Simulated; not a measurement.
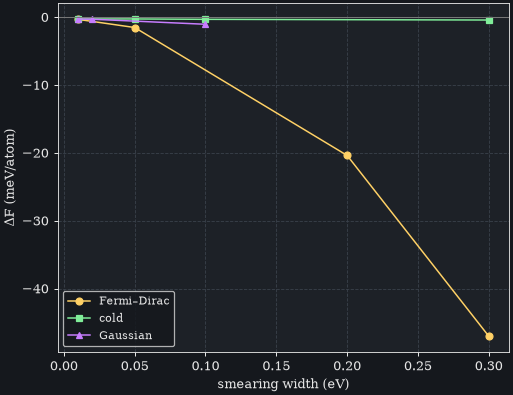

Free energy against smearing width for several smearing schemes.
- system: Al2Cu (P4/mmm, 3 atoms in the cell)
- method: DFT PBEsol, scalar-relativistic, plane waves, PAW; cutoff 420 eV, 10×10×14 k-mesh
ΔF is counted from the tetrahedron result.

### How far does each scheme shift the free energy at its largest width?

Fermi–Dirac smearing: −47 meV/atom at 0.3 eV. Cold smearing: within 1 meV/atom of zero at 0.3 eV. Gaussian smearing: −1.1 meV/atom at 0.1 eV. Plain smearing lowers the free energy by a term of second order in the width; Methfessel–Paxton and cold smearing are built to cancel that term.

Time and hardware: 12 timed runs behind this (PBEsol single point) needed 3.5 to 12 s of wall time each (median 4 s), on one thread of Intel Xeon 6975P-C (Granite Rapids) or Intel Xeon Platinum 8259CL (Skylake/Cascade Lake). Shared hosts; development build.
